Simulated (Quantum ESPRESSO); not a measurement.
System: BN (space group P6_3/mmc).

Computed with Quantum ESPRESSO 7.5: plane-wave DFT, no spin polarisation; energies at scaled volumes of the given cell, shape and fractions fixed, counted from the fit's minimum, third-order Birch-Murnaghan fit. All runs: no spin polarisation.

occupations Fermi–Dirac; smearing width 0.05 eV.

Settings that differ: r2SCAN: density cutoff 4790 eV, wave cutoff 1200 eV, k mesh 8×8×2, potentials SG15-PBE-1.2; LDA: density cutoff 4900 eV, wave cutoff 612 eV, k mesh 12×12×4, potentials GBRV-1.5-LDA.

Predict the pressure against volume, with one curve for each functional. The cases: r2SCAN; LDA.

The fitted equilibrium volumes, smallest first, are LDA 8.896, r2SCAN 8.957 Å³/atom. The fitted bulk moduli, smallest first, are r2SCAN 246.1, LDA 250.8 GPa. For r2SCAN, the pressure falls from 16.63 GPa at volume 8.4286 Å³/atom to −13.15 GPa at 9.5046 Å³/atom, and changes sign near 8.96 Å³/atom. For LDA, the pressure falls from 14.76 GPa at volume 8.4286 Å³/atom to −14.86 GPa at 9.5046 Å³/atom, and changes sign near 8.89 Å³/atom.

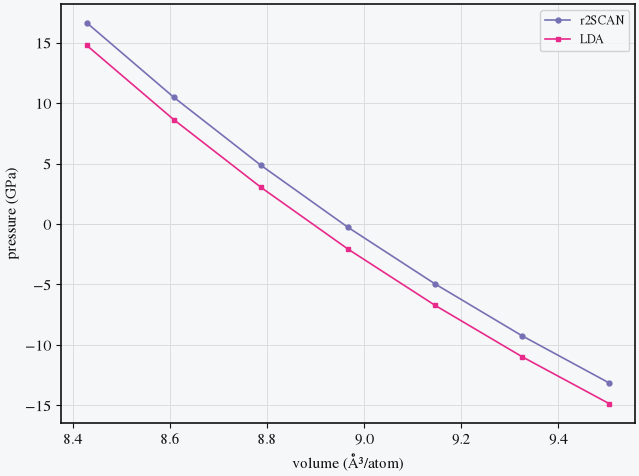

Keep in mind: coarse k mesh (r2SCAN); potentials made for another functional (r2SCAN); the atomic fractions, and in a volume scan the shape, are frozen while scaling, which makes layered, chain and framework solids too stiff.

Wall time of the runs with 4 atoms in the input: LDA single point (7 runs), 6 to 10 s each on 2 MPI ranks; LDA equation of state, 58 s on 2 MPI ranks; r2SCAN single point (7 runs), 55 to 64 s each on 4 MPI ranks; r2SCAN equation of state, 6.9 min on 4 MPI ranks. They ran on AMD EPYC 7R43 (Zen 3) or Intel Xeon Platinum 8375C (Ice Lake). This isn't a like-for-like benchmark. The hosts were shared, so the times are rough.
